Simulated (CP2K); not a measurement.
# Energy of MnAu along an even scaling of the cell

System: MnAu (P4/mmm, 2 atoms in the cell).
Method: Kohn-Sham DFT of a periodic cell, PBEsol, GTH-PBE with UZH-TZVP basis (short-range sets on d metals), spin-polarised (CP2K 2026.2).

The 6 runs differ only in the geometry, by an even scaling of the cell at fixed fractional positions. The structure derives from a Materials Project entry.

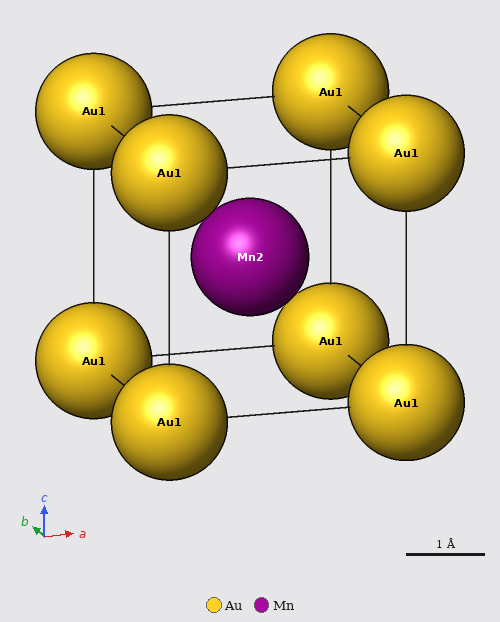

Figure 1. The structure of run 4 (spheres-only view of the cell of the calculation, seen slightly off an axis; atoms are numbered from 1 in the order of the input). An atom can appear more than once, as a periodic image.

### Input of run 4
```
&GLOBAL
  PROJECT mnau_eos
  RUN_TYPE ENERGY_FORCE
  PRINT_LEVEL LOW
&END GLOBAL
&FORCE_EVAL
  METHOD QS
  STRESS_TENSOR ANALYTICAL
  &DFT
    BASIS_SET_FILE_NAME BASIS_MOLOPT_UCL
    POTENTIAL_FILE_NAME GTH_POTENTIALS
    UKS T
    MULTIPLICITY 5
    WFN_RESTART_FILE_NAME previous-RESTART.kp
    &MGRID
      CUTOFF 500
      REL_CUTOFF 60
      NGRIDS 4
    &END MGRID
    &QS
      METHOD GPW
      EPS_DEFAULT 1.0E-10
    &END QS
    &KPOINTS
      SCHEME MONKHORST-PACK 8 8 8
      GAMMA_CENTERED T
      SYMMETRY T
      SYMMETRY_BACKEND SPGLIB
    &END KPOINTS
    &SCF
      SCF_GUESS RESTART
      EPS_SCF 1.0E-6
      MAX_SCF 150
      ADDED_MOS 16 20
      CHOLESKY OFF
      EPS_EIGVAL 1.0E-7
      &DIAGONALIZATION ON
        ALGORITHM STANDARD
      &END DIAGONALIZATION
      &MIXING ON
        METHOD PULAY_MIXING
        ALPHA 0.4
        BETA 1.5
        NBUFFER 6
      &END MIXING
      &SMEAR ON
        METHOD FERMI_DIRAC
        ELECTRONIC_TEMPERATURE 580.23
      &END SMEAR
    &END SCF
    &XC
      &XC_FUNCTIONAL
        &PBE
          PARAMETRIZATION PBESOL
        &END PBE
      &END XC_FUNCTIONAL
    &END XC
    &PRINT
      &KPOINTS ON
      &END KPOINTS
      &MULLIKEN ON
      &END MULLIKEN
      &MO ON
        ENERGIES T
        OCCUPATION_NUMBERS T
        &EACH
          QS_SCF 0
        &END EACH
        ADD_LAST NUMERIC
      &END MO
    &END PRINT
  &END DFT
  &SUBSYS
    &CELL
      A 3.2098429995 0.0000000000 0.0000000000
      B 0.0000000000 3.2098429995 0.0000000000
      C 0.0000000000 0.0000000000 3.3317832613
      PERIODIC XYZ
    &END CELL
    &COORD
      SCALED
      Au  0.0000000000 0.0000000000 0.0000000000
      Mn  0.5000000000 0.5000000000 0.5000000000
    &END COORD
    &KIND Au
      BASIS_SET TZVP-MOLOPT-SR-GTH-q11
      POTENTIAL GTH-PBE-q11
    &END KIND
    &KIND Mn
      BASIS_SET TZVP-MOLOPT-SR-GTH-q15
      POTENTIAL GTH-PBE-q15
      MAGNETIZATION 4.0
    &END KIND
    &PRINT
      &ATOMIC_COORDINATES ON
      &END ATOMIC_COORDINATES
      &CELL ON
      &END CELL
    &END PRINT
  &END SUBSYS
  &PRINT
    &FORCES ON
    &END FORCES
    &STRESS_TENSOR ON
    &END STRESS_TENSOR
  &END PRINT
&END FORCE_EVAL
```

Command:
```bash
OMP_NUM_THREADS=1 cp2k.psmp -i mnau_eos.inp -o mnau_eos.out
```

Lattice vectors (Å) and fractional positions of run 4:
```
   3.209843    0.000000    0.000000
   0.000000    3.209843    0.000000
   0.000000    0.000000    3.331783
Au  0.000000  0.000000  0.000000
Mn  0.500000  0.500000  0.500000
```

Run 2 differs from it as follows:
```diff
-      A 3.2098429995 0.0000000000 0.0000000000
-      B 0.0000000000 3.2098429995 0.0000000000
-      C 0.0000000000 0.0000000000 3.3317832613
+      A 3.1456288387 0.0000000000 0.0000000000
+      B 0.0000000000 3.1456288387 0.0000000000
+      C 0.0000000000 0.0000000000 3.2651296380
```

### Results, with one run withheld

| run | volume per atom (Å³) | free energy per atom, from the lowest run given (meV) | pressure (GPa) |
| --- | --- | --- | --- |
| 1 | 15.818 | 2.85 | 3.37 |
| 2 | 16.154 | ? | ? |
| 3 | 16.491 | 0.00 | −1.83 |
| 4 | 17.164 | 17.01 | −6.14 |
| 5 | 17.500 | 31.88 | −7.99 |
| 6 | 17.837 | 50.46 | −9.66 |

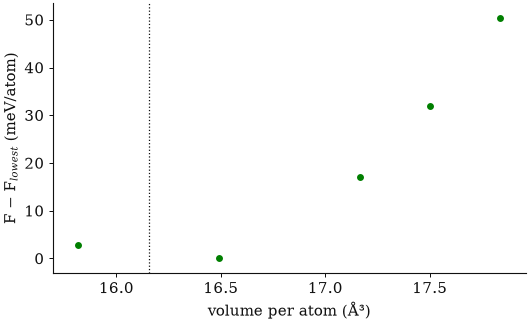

Figure 2. Free energy per atom of the runs given; the dotted line marks run 2.

What should run 2 give?

A cubic polynomial in V^(−2/3) (the Birch–Murnaghan form), fitted to the 5 runs given, misses them by at most 0.02 meV per atom. With x = V^(−2/3) − 0.15163 Å⁻², it reads F = 9.2721 − 4990.3 x + 5.82e+05 x² − 6.1794e+05 x³ (meV per atom). At run 2 it gives −1.31 meV per atom, and the run itself gives −1.29. The slope of the fit gives a pressure −dF/dV of 0.64 GPa there, and the run prints 0.63 GPa. The fit has its minimum at 16.238 Å³ per atom, where V d²F/dV² gives 122 GPa. Cell shape and fractional positions are held, so this is the stiffness under even scaling; the relaxed bulk modulus wasn't computed.

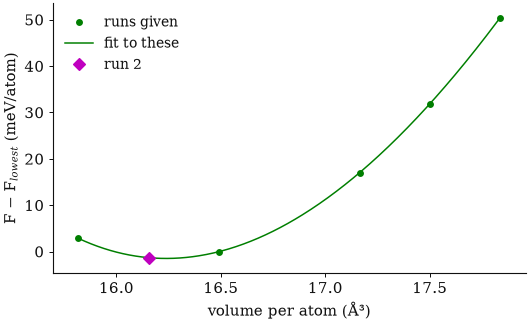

Figure 3. The fit and the withheld run.

### Some lines of the output (run 2)
```
[...]
 CELL| Volume [angstrom^3]:                                            32.308395
 CELL_REF| Volume [angstrom^3]:                                        32.308395
                        Smear method:                                FERMI_DIRAC
  Step     Update method      Time    Convergence         Total energy    Change
  Fermi energy:                                                 0.40089812247204
  Total energy:                                              -137.17957612716557
  Total energy (extrapolated to T->0):                       -137.17938258523441
 MO| E(Fermi):            0.400898 a.u.         10.908993 eV
```

Notes: Spin–orbit coupling is left out, which matters for Au.

Run times: 6 timed runs behind this (PBEsol single point; inputs of 2 atoms) took 77 s to 2 min of wall time each (median 83 s), on one thread of Arm Neoverse V1. The hosts were shared with other jobs, which can slow a run.
